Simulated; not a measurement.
# Calculations on ZrAu₂

## 1. A change

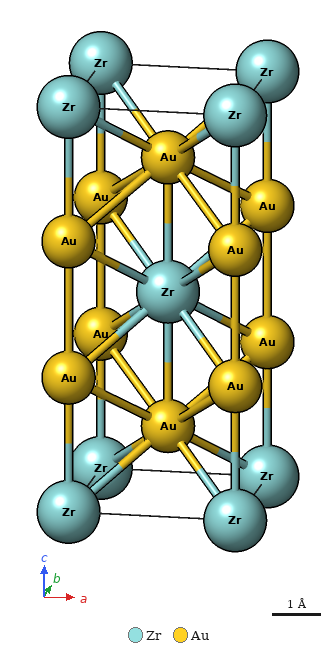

The starting point is a symmetric starting cell of ZrAu₂. The picture is a ball-and-stick view of the conventional cell (2 times the calculation's cell), seen slightly off an axis. Lengths and directions refer to the drawn axes.

These are results of DFT PBE, scalar-relativistic, plane waves, PAW, not measurements. Set-up: plane-wave cutoff 420 eV; k-point mesh 16 × 16 × 16; occupations gaussian; smearing width 0.1 eV; no spin polarisation.

Now this is done to it. The cell is strained by +1.7 % along c and −4.3 % across it (volume −6.9 %) and the Au atoms are displaced by 0.07 Å relative to the cell. No relaxation follows. The starting cell wasn't computed here and needn't be at equilibrium, so the pressure needn't be due to the change alone.

Question: What does the calculation give for the changed structure?

Answer: The pressure is 16.1 GPa (not all of it need come from the change, since the unchanged cell can be under pressure at this level too). The principal stresses (compression positive) are 12.0 GPa along c and 18.2 GPa across it. The largest forces, 0.96 eV/Å, act on 2 Au atoms of the calculation's cell. The forces point straight back along the displacements (cosine −1.00). Near-neighbour distances before and after: Au–Au 2.973 → 3.172 Å, Au–Au 2.908 → 2.751 Å, Au–Zr 2.930 → 2.889 to 2.903 Å. The space group stays I4/mmm (No. 139).

Drawn alike, the variant:

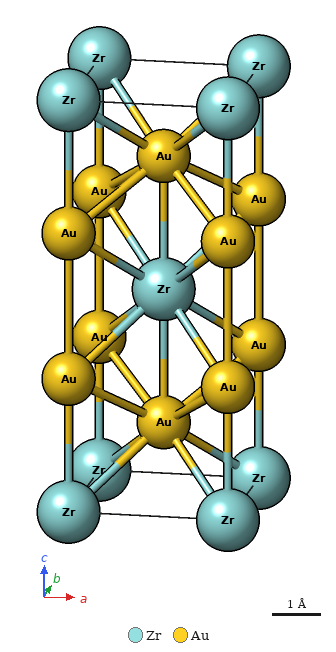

## 2. A change

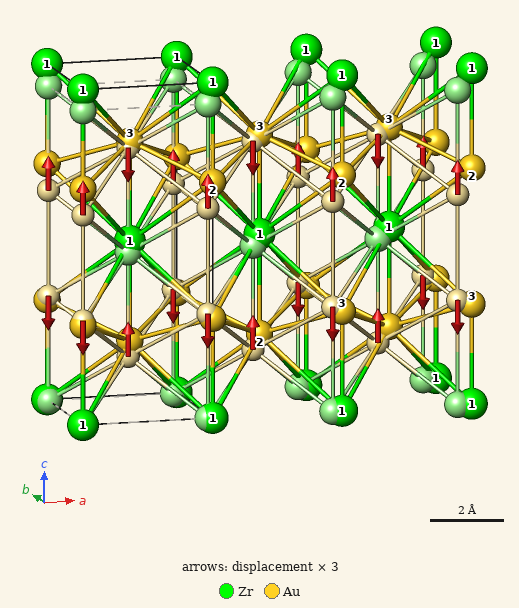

A symmetric starting cell of ZrAu2, drawn pale, and a changed version of it, drawn solid. The red arrows show how the atoms are displaced (without the part that the change of the cell carries along), magnified 3 times. Besides, the cell is strained by +6.8 % along c and +3.8 % across it (volume +15.0 %). The picture is a ball-and-stick view of the conventional cell (2 times the calculation's cell), repeated 3 × 1 × 1 with one cell outlined, seen slightly off an axis. Lengths and directions refer to the drawn axes.

All numbers below come from an electronic-structure code, DFT PBE, scalar-relativistic, plane waves, PAW. Set-up: plane-wave cutoff 420 eV; k-point mesh 16 × 16 × 16; occupations gaussian; smearing width 0.1 eV; no spin polarisation.

How are the atoms displaced, and what does the calculation give?

The Au atoms are displaced by 0.33 Å relative to the cell: Au3 0.33 Å along −c. No relaxation follows. The starting cell wasn't computed here and needn't be at equilibrium, so the pressure needn't be due to the change alone. The pressure is −7.6 GPa (not all of it need come from the change, since the unchanged cell can be under pressure at this level too). The principal stresses (compression positive) are −8.6 GPa along c and −7.1 GPa across it. The largest forces, 1.9 eV/Å, act on Au2 and Au3; on Au3 it points along +c. The forces point straight back along the displacements (cosine −1.00). Near-neighbour distances before and after: Au–Au 2.973 → 3.829 Å, Au–Zr 2.930 → 2.801 to 3.245 Å, Au–Au 2.908 → 2.766 Å. The space group stays I4/mmm (No. 139).

## 3. Distortion

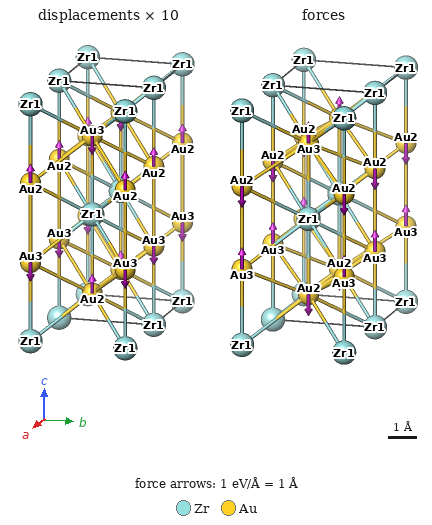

Left: a symmetric starting cell of ZrAu2, with purple arrows for the displacements applied to it (without the part that the change of the cell carries along). Right: the displaced structure with the computed forces. Besides, the cell is strained by −1.1 % along c and +7.9 % across it (volume +15.0 %). The picture is a ball-and-stick view of the conventional cell (2 times the calculation's cell), repeated 2 × 1 × 1 with one cell outlined, seen slightly off an axis. Lengths and directions refer to the drawn axes.

Computed with an electronic-structure code, DFT PBE, scalar-relativistic, plane waves, PAW. Settings: plane-wave cutoff 420 eV; k-point mesh 16 × 16 × 16; occupations gaussian; smearing width 0.1 eV; no spin polarisation.

Q: How do the forces relate to the distortion?

A: The Au atoms are displaced by 0.07 Å relative to the cell: Au3 0.07 Å along −c. No relaxation follows. The starting cell wasn't computed here and needn't be at equilibrium, so the pressure needn't be due to the change alone. Near-neighbour distances before and after: Au–Zr 2.930 → 2.823 to 3.130 Å, Au–Au 2.973 → 3.084 Å, Au–Au 2.908 → 3.010 Å. The space group stays I4/mmm (No. 139). The pressure is −11.4 GPa (not all of it need come from the change, since the unchanged cell can be under pressure at this level too). The principal stresses (compression positive) are −6.7 GPa along c and −13.8 GPa across it. The largest forces, 0.82 eV/Å, act on Au2 and Au3; on Au3 it points along +c. The forces point straight back along the displacements (cosine −1.00).

## 4. Distortion

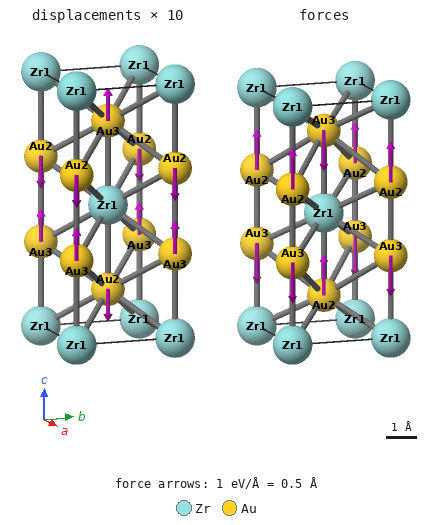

Left: a symmetric starting cell of ZrAu₂, with purple arrows for the displacements applied to it (without the part that the change of the cell carries along). Right: the displaced structure with the computed forces. Besides, the cell is strained by −6.2 % along c and −0.2 % across it (volume −6.7 %). A ball-and-stick model of the conventional cell (2 times the calculation's cell), seen slightly off an axis. Lengths and directions refer to the drawn axes.

Method: DFT PBE, scalar-relativistic, plane waves, PAW. (plane-wave cutoff 420 eV; k-point mesh 16 × 16 × 16; occupations gaussian; smearing width 0.1 eV; no spin polarisation)

Where do the forces point?

Answer. The Au atoms are displaced by 0.11 Å relative to the cell: Au3 0.11 Å along +c. No relaxation follows. The starting cell wasn't computed here and needn't be at equilibrium, so the pressure needn't be due to the change alone. The pressure is 20.6 GPa (not all of it need come from the change, since the unchanged cell can be under pressure at this level too). The principal stresses (compression positive) are 32.0 GPa along c and 14.9 GPa across it. The largest forces, 2.8 eV/Å, act on Au2 and Au3; on Au2 it points along +c. The forces point straight back along the displacements (cosine −1.00). Some distances before and after: Au–Au 2.973 → 2.558 Å, Au–Zr 2.930 → 2.825 to 2.861 Å, Au–Au 2.908 → 2.975 Å. The space group stays I4/mmm (No. 139).

Timing: 4 timed runs behind this (PBE single point; inputs of 3 atoms) needed 12 to 18 s of wall time each, on one thread (processor not recorded). The program was a development build.
